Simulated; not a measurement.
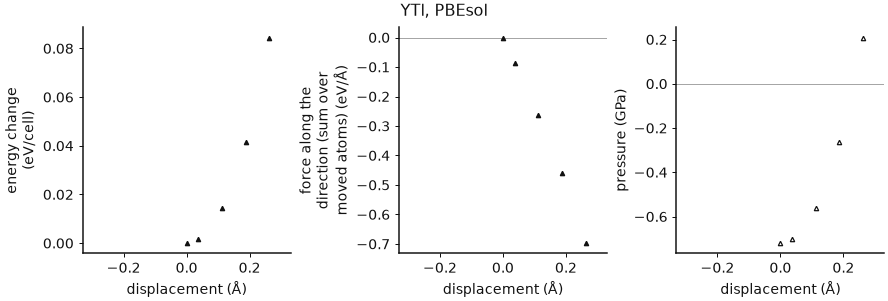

The plot gives the computed energy change, force along the direction (sum over moved atoms) and pressure against displacement for YTl, space group Pm-3m (No. 221).

Structure:
```
CELL_PARAMETERS angstrom
3.75100 0.00000 0.00000
0.00000 3.75100 0.00000
0.00000 0.00000 3.75100
ATOMIC_POSITIONS crystal
Y 0.50000 0.50000 0.50000
Tl 0.00000 0.00000 0.00000
```

Computed with an electronic-structure code: all atoms of one element of a crystal moved along a line, all else fixed, by plane-wave density functional theory with PAW datasets, free energies less that of the undisturbed cell, pressure positive in compression; scalar-relativistic. Level: PBEsol, no spin polarisation.

| setting | value |
| --- | --- |
| wave cutoff | 420 eV |
| k mesh | 12×12×12 |
| occupations | Gaussian |
| smearing width | 0.15 eV |
| k shift | (0, 0, 0) (mesh steps) |
| start | as given |
| moved element | Y |
| direction | (−0.5774, −0.5774, −0.5774) (Cartesian unit vector) |

The points at displacement −0.225, −0.075, 0.15 and 0.3 follow from computed ones by symmetry.

The points at displacement −0.3000 Å, −0.2250 Å, −0.1500 Å, −0.0750 Å, 0.0750 Å, 0.1500 Å, 0.2250 Å and 0.3000 Å are left out of the plot. What values does the calculation give there?

```csv
displacement (Å),energy change (eV/cell),force along the direction (sum over moved atoms) (eV/Å),pressure (GPa)
-0.3000,0.1132,0.84,0.518
-0.2250,0.0608,0.57,-0.050
-0.1500,0.0261,0.36,-0.430
-0.0750,0.0064,0.17,-0.649
0.0750,0.0064,-0.17,-0.649
0.1500,0.0261,-0.36,-0.430
0.2250,0.0608,-0.57,-0.050
0.3000,0.1132,-0.84,0.518
```

Keep in mind: reference crystal is not relaxed.

Run times: 9 of the runs behind this (PBEsol single point; inputs of 2 atoms) needed 4.1 to 16 s of wall time each (median 15 s), on one thread of Arm Neoverse V1. Launch command: `dft run input.yaml --threads 1 --pin off --max-ram 2560MiB --backend cpu --events-out ev --progress --plain --runs-dir out`. The hosts were shared, so the times are rough. The program was a development build.
